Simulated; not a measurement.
Consider SiO$_{2}$.

Input

```
crystal:
  lattice:
    - [-3.596839595, 3.596839595, 6.06358622]
    - [3.596839595, -3.596839595, 6.06358622]
    - [3.596839595, 3.596839595, -6.06358622]
  atoms:
    - { symbol: Si, position: [0.0, 0.0, 0.0] }
    - { symbol: Si, position: [0.78777732, 0.99377024, 0.20599292] }
    - { symbol: Si, position: [0.00622976, 0.21222268, 0.79400708] }
    - { symbol: Si, position: [0.4182156, 0.21222268, 0.20599292] }
    - { symbol: Si, position: [0.78777732, 0.5817844, 0.79400708] }
    - { symbol: O, position: [0.26061177, 0.07909274, 0.18151903] }
    - { symbol: O, position: [0.92090726, 0.10242629, 0.18151903] }
    - { symbol: O, position: [0.92090726, 0.73938823, 0.81848097] }
    - { symbol: O, position: [0.89757371, 0.07909274, 0.81848097] }
    - { symbol: O, position: [0.73371349, 0.73371349, 0.0] }
    - { symbol: O, position: [0.26628651, 0.26628651, 0.0] }
    - { symbol: O, position: [0.5667715, 0.0667715, 0.133543] }
    - { symbol: O, position: [0.9332285, 0.0667715, 0.5] }
    - { symbol: O, position: [0.5667715, 0.4332285, 0.5] }
    - { symbol: O, position: [0.9332285, 0.4332285, 0.866457] }
kpoints:
  mp_grid: { grid: [4, 4, 4] }
scf:
  occupations: { method: fermi_dirac, width: 0.02 }
hamiltonian:
  xc: pbe
  pseudopotentials: { kind: paw, frozen_core: stored }
output:
  forces: true
  stress: true
  populations: true
  efg: { quadrupole_moments_barn: { O: -0.02558 } }
  write_density: true
  write_potential: true
  elf: true
  volumetric_format: npy
```

Run with:

```sh
dft run input.yaml --threads 1 --pin off --max-ram 3072MiB --backend cpu --events-out ev --progress --plain --runs-dir out
```

Below, planes, directions and counts refer to the conventional cell (a = 7.19 Å, b = 7.19 Å, c = 12.13 Å, α = 90.00°, β = 90.00°, γ = 90.00°).

Space group I-4m2; a cell that goes back to a database of computed crystals (as listed there, or changed since), not necessarily the ambient phase; not relaxed (largest force 0.5 eV/Å); computed pressure about 3 GPa in this cell.

The calculation used an electronic-structure code, DFT, PBE, plane-wave PAW, default files, scalar-relativistic, frozen cores.

**Predict the valence pseudo-density and electron localisation function between the atoms.**

Si–O (1.62 Å): ρ at the midpoint is about 1.2 e/Å³; the ELF peaks at about 0.85 between the atoms, as expected for a shared but strongly polarised pair.

**Metal or insulator at this level of theory?**

It is gapped, with a Kohn–Sham gap of 5.8 eV on the k-point mesh (the band edges may lie off the mesh, which would make the gap smaller).

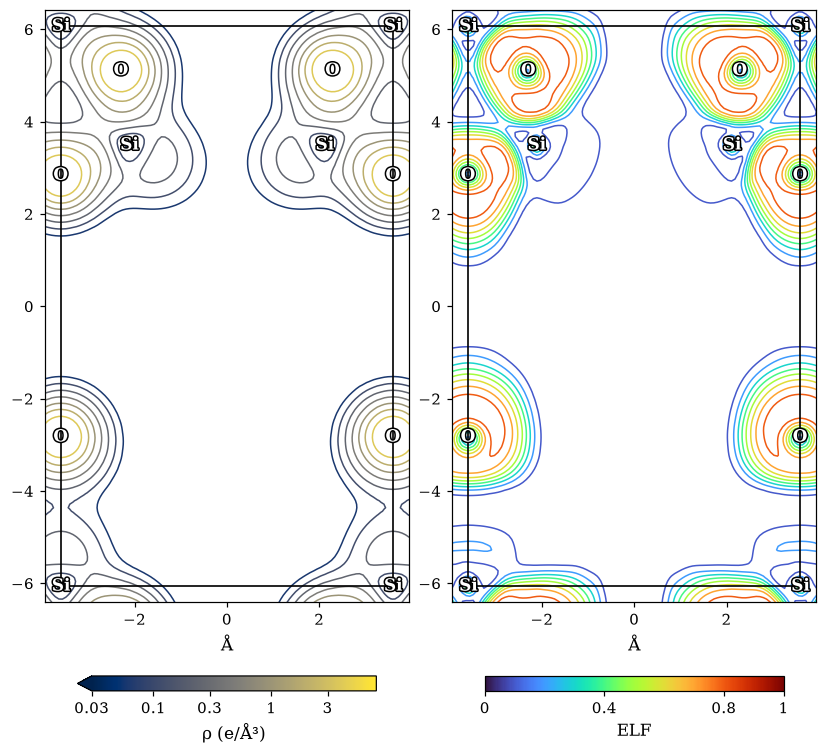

Computed valence pseudo-density and electron localisation function on the (010) plane of the conventional cell, in this order. 

In a PAW calculation such maps are meaningful between the atoms, not at the nuclei.

Cost: the run behind this (15 atoms in its input) took 7 s on one thread of AMD EPYC 9R45 (Zen 5), with a peak memory of 0.59 GiB. The host was shared, so the time is rough. The program was a development build.
